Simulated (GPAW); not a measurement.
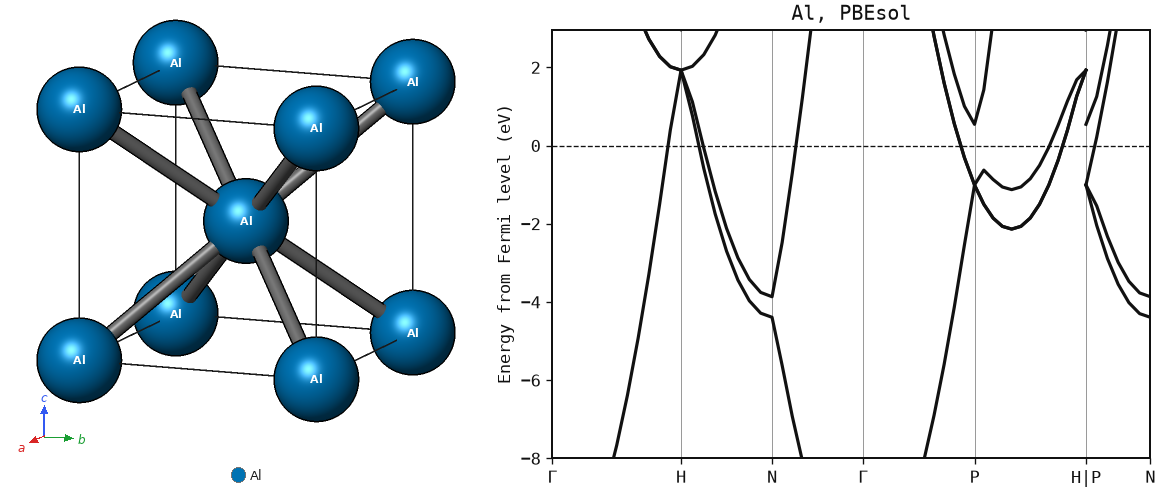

Band structure, beside the structure. Energies are counted from the Fermi level.

The material is bcc Al, space group Im-3m (No. 229), 1 atom in the primitive cell; cubic a = 3.182 Å.

Level of theory: PBEsol, PAW data sets generated in the run's folder for this functional, no spin polarisation, no spin-orbit coupling, 12×12×12 k mesh, 600 eV cutoff, Fermi-Dirac smearing of 0.05 eV; code GPAW 26.7.0.

Is there a gap at the Fermi level?

Answer. A metal: 3 bands cross the Fermi level along this path.

On which lines of the path do bands cross the Fermi level?

Answer. Bands cross the Fermi level on every line of the path.

This isn't the form of Al at room conditions, which is fcc. Bands are joined in order of energy, so crossings between the computed points show as kinks or gaps.

The PBEsol band structure behind this needed 4.3 s (wall time) on one thread of AMD EPYC 9R45 (Zen 5). The host was shared with other jobs, which can slow a run.
